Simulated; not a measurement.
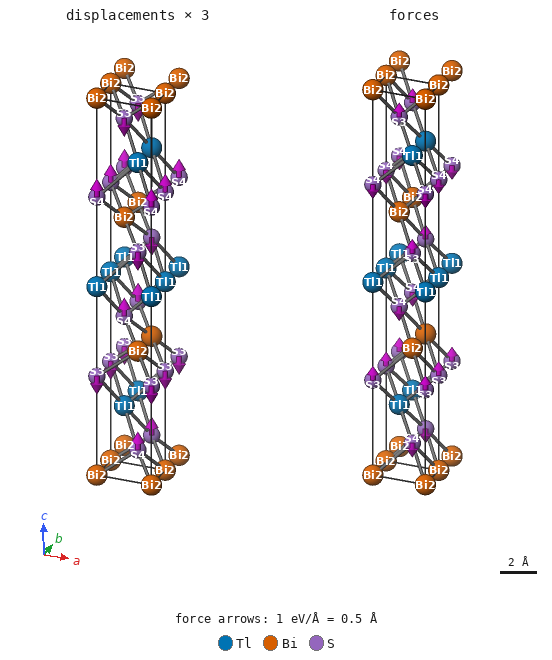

Left: a symmetric starting cell of TlBiS₂, with purple arrows for the displacements applied to it (without the part that the change of the cell carries along). Right: the displaced structure with the computed forces. Besides, the cell is strained by +2.3 % along c and −3.7 % across it (volume −5.3 %). A ball-and-stick model of the conventional cell (3 times the calculation's cell), repeated 1 × 2 × 1 with one cell outlined, seen slightly off an axis. Lengths and directions refer to the drawn axes.

All numbers below come from an electronic-structure code, DFT PBE, scalar-relativistic, plane waves, PAW. Set-up: plane-wave cutoff 420 eV; k-point mesh 12 × 12 × 12; occupations gaussian; smearing width 0.05 eV; no spin polarisation.

Where do the forces point?

Answer. The S atoms are displaced by 0.36 Å relative to the cell: S3 0.36 Å along −c. No relaxation follows. The starting cell wasn't computed here and needn't be at equilibrium, so the pressure needn't be due to the change alone. Near-neighbour distances before and after: S–Tl 3.162 → 2.893 Å, Bi–S 2.832 → 2.999 Å. The space group stays R-3m (No. 166). The pressure is 1.4 GPa (not all of it need come from the change, since the unchanged cell can be under pressure at this level too). The principal stresses (compression positive) are −2.3 GPa along c and 3.3 GPa across it. The largest forces, 1.7 eV/Å, act on S3 and S4; on S3 it points along +c. The forces point straight back along the displacements (cosine −1.00).

Cost: the PBE single point behind this (4 atoms in its input) took 32 s of wall time on one thread (processor not recorded). Command: `dft run input.yaml --threads 1 --pin off --max-ram 1331MiB --backend cpu --events-out ev --progress --plain --runs-dir out`. The program was a development build.
